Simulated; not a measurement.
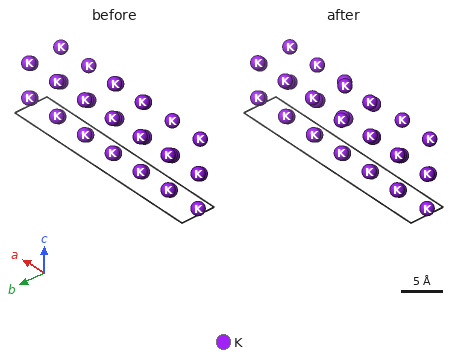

The structure of a slab of composition K (cut from the Im-3m phase) before (left) and after (right) a constrained relaxation, at one scale.

Style: spheres-only. Shown: the cell of the calculation, outlined in the plane, without the vacuum (origin shifted), from a free direction.

Case: stripe of 2 of 6 rows, two steps. 12 atoms are held fixed.

All numbers below come from DFT PBE, scalar-relativistic, plane waves, PAW. Set-up: plane-wave cutoff 420 eV; k-point mesh 1 × 6 × 1; occupations gaussian; smearing width 0.1 eV; no spin polarisation; dipole correction; atoms relaxed in a fixed cell; force threshold 0.02 eV/Å; at most 45 steps.

### Summarise the run.

The largest moves, 0.32 Å, are those of K atoms. The cell stays as it was. Among the contacts that change: K–K 4.574 → 4.706 Å, K–K 4.574 → 4.667 Å, K–K 4.574 → 4.489 Å, K–K 4.574 → 4.628 Å. Bond angles that change, for instance: K–K–K 180.0° → 169.2°, K–K–K 109.5° → 103.5°, K–K–K 109.5° → 104.9°. After 4 geometry steps the energy has fallen by 30.0 meV per cell of the calculation. Largest force component left free by the constraints: 0.052 eV/Å at the start, 0.0039 eV/Å at the end. Cost: 9.8 min on 4 threads of Arm Neoverse N1, on a shared host, peak memory 6.3 GiB.
